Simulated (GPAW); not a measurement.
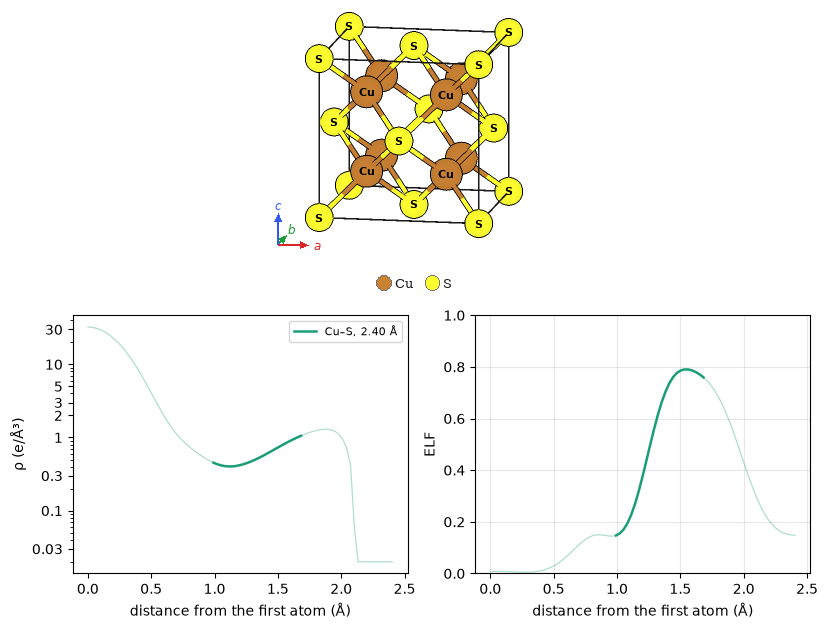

Figure 1: Cu2S. Valence pseudo-density and ELF along straight lines between neighbouring atoms. Thin, pale parts lie inside the atomic spheres. The structure is drawn too.

Space group Fm-3m; a structure from a database of computed crystals, not necessarily the ambient phase; computed pressure about −8 GPa in this cell.

Level of theory: GPAW, Kohn-Sham DFT of a periodic cell, LDA, GPAW PAW data sets (gpaw-data 1.2.1).

Core electrons are frozen (PAW), and the valence fields are smoothed inside the atomic spheres.

What can be read from the curves?

Answer. Cu–S (2.40 Å): ρ is about 0.42 e/Å³ halfway; the ELF peaks at about 0.80 in the valence shell of S, 0.9 Å from its nucleus, and is about 0.40 at the midpoint.

Run time: the LDA single point behind this (3 atoms in its input) took 26 s of wall time on one thread of Arm Neoverse V1. The host was shared, so the time is rough.
